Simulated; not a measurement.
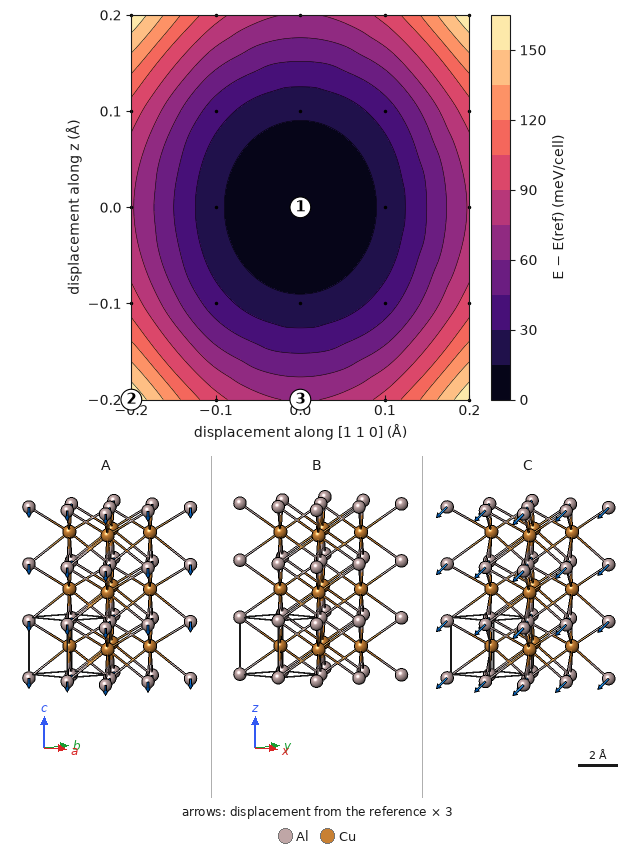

Energy scan for a crystal of AlCu (Pm-3m), in which the Al atom (one in each cell of 2 atoms) is moved over the plane of the Cartesian directions [1 1 0] and z, all else fixed. The map is interpolated between the computed points (dots). The frames are shuffled; each belongs to one numbered point. Style: ball-and-stick. Shown: the cell of the calculation, repeated 2 × 2 × 3 with one cell outlined, nearly along the normal of the scanned plane. Blue arrows: displacements from the reference.

Theory: DFT PBEsol, scalar-relativistic, plane waves, PAW. Settings: plane-wave cutoff 420 eV; k-point mesh 16 × 16 × 16; occupations gaussian; smearing width 0.15 eV; no spin polarisation. Energies (free energies at the smearing named) are counted from the cell as listed in its source, which wasn't relaxed.

### Which frame belongs to which numbered point?

Point 1 is frame B, at (0.00, 0.00) and 0.0 meV/cell; 2 is frame C, at (−0.20, −0.20) and 162.7 meV/cell; 3 is frame A, at (0.00, −0.20) and 73.9 meV/cell. In pairs of (displacement along [1 1 0] (Å); displacement along z (Å)): the lowest computed point lies at (0.00, 0.00) (0.0 meV/cell), the highest at (−0.20, −0.20), (0.20, 0.20), (0.20, −0.20), (−0.20, 0.20) (162.7 meV/cell).  Over the ranges scanned the energy rises by about as much along both axes.

Timing: 9 of the runs behind this (PBEsol single point; inputs of 2 atoms) took 7.9 s to 1.7 min of wall time each (median 41 s), on one thread of AMD EPYC 7R43 (Zen 3) or Intel Xeon at 2.5 GHz (Skylake/Cascade Lake). Launch command: `dft run input.yaml --threads 1 --pin off --max-ram 2560MiB --backend cpu --events-out ev --progress --plain --runs-dir out`. The hosts were shared, so the times are rough. The program was a development build.
